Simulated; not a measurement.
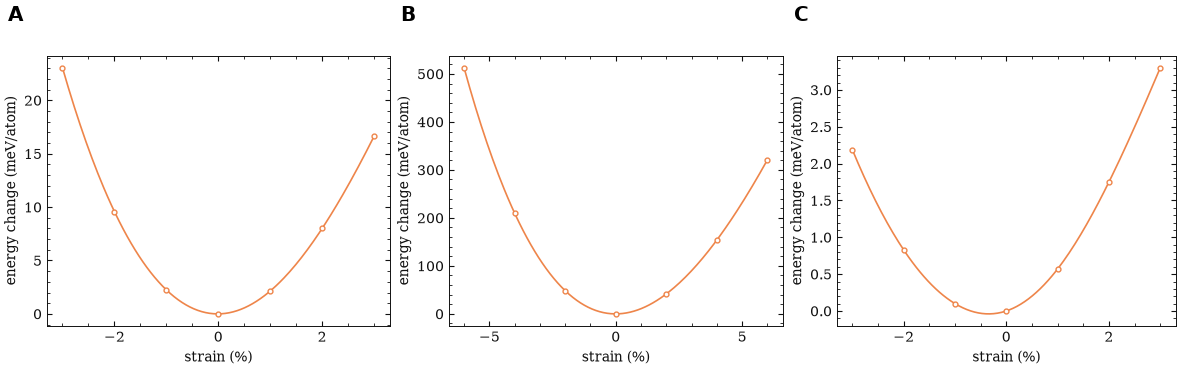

Each panel shows the energy change against strain for one of these solids: HfH₂, I4/mmm (No. 139), 8.5 Å³/atom, strain kind uniaxial c; ZnPt₃, Pm-3m (No. 221), 14.5 Å³/atom, strain kind biaxial ab; ZrPt₃, Pm-3m (No. 221), 16.0 Å³/atom, strain kind isotropic.

Method: energy, stress and cell of a relaxed crystal along a series of strains, atoms and what the cell freedom names relaxed within the symmetry; stress is positive in compression; plane waves with PAW datasets, Γ-centred k mesh; energies extrapolated to zero smearing. Level: PBEsol, no spin polarisation.

Match the panels to the solids.

A is ZnPt₃ (energy change from 0.00 meV/atom to 23.04 meV/atom); B is ZrPt₃ (energy change from 0 meV/atom to 513 meV/atom); C is HfH₂ (energy change from 0.00 meV/atom to 3.30 meV/atom).

For HfH₂, limits of the calculation: given cell holds a small stress on this mesh.

For ZrPt₃, limits of the calculation: far from the equilibrium volume.

Wall times with 4 to 6 atoms in the input: PBEsol single point (9 runs), 6.6 to 14 s each; PBEsol cell relaxation (12 runs), 37 s to 3.7 min each. They ran on one thread of Arm Neoverse V1 or Arm Neoverse V2. This isn't a like-for-like benchmark. The hosts were shared, so the times are rough. The program was a development build.
